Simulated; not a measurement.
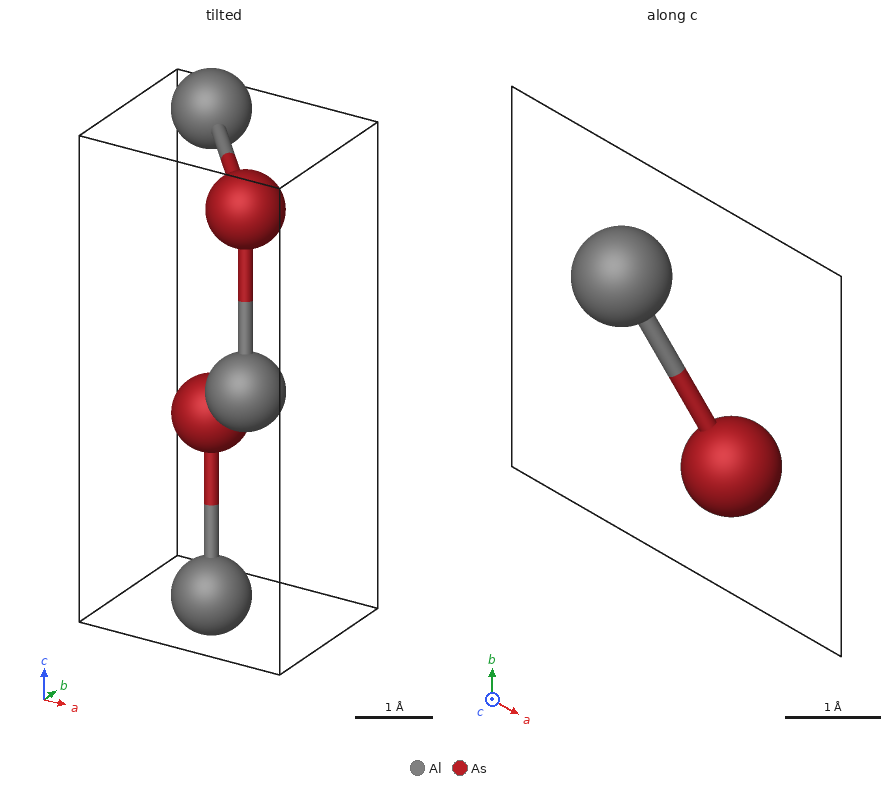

View slightly off an axis and along the c axis, drawn as a ball-and-stick model. The frame is the conventional unit cell; atoms at its boundary are shown with their periodic copies.

Contacts drawn as bonds: Al–As up to 3.09 Å (cut-off distances).

Q: Which compound is drawn?

A: AlAs. The cell holds 2 Al, 2 As, counting shared atoms by their share.

Q: Lattice type?

A: Primitive hexagonal.

Q: What space-group symmetry does the structure have?

A: P6_3mc (No. 186), with Al on 2b and As on 2b.

Q: What structure family is shown?

A: Wurtzite.

It goes back to a structure listed in the Materials Project. Earlier steps of the study may have refined or changed the cell and positions. It went into a calculation with the program.

A run of the PBE single point behind this (4 atoms in its input) took 3.5 s of wall time on one thread of Arm Neoverse V1, with a peak memory of 0.3 GiB. The host was shared, so the time is rough. The program was a development build.
